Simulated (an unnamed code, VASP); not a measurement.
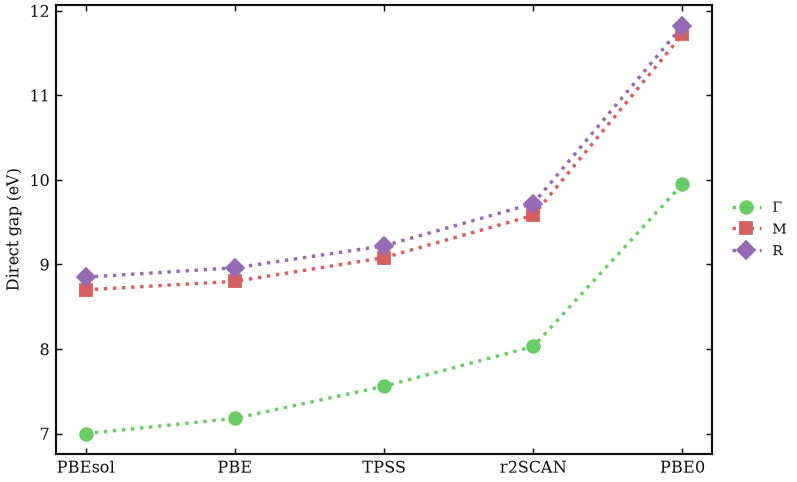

Direct gap at each named k point, by several methods on one cell of cubic perovskite-type CsCaF₃, space group Pm-3m (No. 221), 5 atoms in the cell; cubic a = 4.521 Å. All runs are without spin-orbit coupling and carry no moments. In some of the methods the smallest gap is indirect or lies off these points.

| method | program | Γ (eV) | M (eV) | R (eV) |
| --- | --- | --- | --- | --- |
| PBEsol | unnamed-code LAPW | 7.00 | 8.70 | 8.85 |
| PBE | VASP | 7.18 | 8.80 | 8.96 |
| TPSS | VASP | 7.56 | 9.08 | 9.22 |
| r2SCAN | VASP | 8.03 | 9.58 | 9.72 |
| PBE0 | VASP | 9.95 | 11.72 | 11.82 |

> Estimate the HSE06 values. It was run as: HSE06, VASP PAW PBE potentials, release 64 (Cs_sv, Ca_sv, F), 4×4×4 k mesh, 520 eV cutoff, Gaussian smearing of 0.02 eV (VASP).

HSE06 screens off the long-range part of PBE0's exact exchange, so it lies between PBE and PBE0, here 0.73 eV under PBE0 at Γ. HSE06 gives 9.22 eV at Γ, 10.97 eV at M and 11.07 eV at R, which is +2.04 eV from PBE at Γ.

> Does HSE06 open these direct gaps by one amount over PBE?

The shifts are +2.04 eV at Γ, +2.17 eV at M and +2.11 eV at R, and at points that aren't plotted +2.09 eV (X): over the named points that both runs hold, a spread of 0.13 eV on a mean of 2.10 eV, so one shift describes them well.

> How do the methods rank at Γ?

From low to high: PBEsol 7.00, PBE 7.18, TPSS 7.56, r2SCAN 8.03, HSE06 9.22, PBE0 9.95 eV.

Settings. PBEsol: all-electron LAPW, 6×6×6 k mesh, Fermi-Dirac smearing of 0.05 eV (unnamed code). PBE: VASP PAW PBE potentials, release 64 (Cs_sv, Ca_sv, F), 6×6×6 k mesh, 520 eV cutoff, Gaussian smearing of 0.011 eV (VASP 6.6.1). TPSS: VASP PAW PBE potentials, release 64 (Cs_sv, Ca_sv, F), 6×6×6 k mesh, 520 eV cutoff, Fermi-Dirac smearing of 0.05 eV (VASP 6.6.1). r2SCAN: VASP PAW PBE potentials, release 64 (Cs_sv, Ca_sv, F), 6×6×6 k mesh, 520 eV cutoff, Gaussian smearing of 0.02 eV (VASP 6.6.1). PBE0: VASP PAW PBE potentials, release 64 (Cs_sv, Ca_sv, F), 4×4×4 k mesh, 520 eV cutoff, Gaussian smearing of 0.02 eV (VASP).

These are six of the 14 methods that were run on this cell. The runs come from different programs and meshes, which adds differences of its own. The cell comes from a database of computed structures, and whether it is the stable form of this composition wasn't checked. LDA, GGA and most meta-GGA functionals understate gaps. TPSS, r2SCAN, HSE06 and PBE0: the PAW data sets were made with another functional. Over all k points computed the smallest gap is 7.52 eV in TPSS, from the valence top at R to the conduction bottom at Γ.

Wall times: PBEsol single point in the unnamed code, 8.7 s on 4 threads. They ran on various Arm Neoverse and Intel Xeon processors. The hosts were shared, and the unnamed code was a development build.
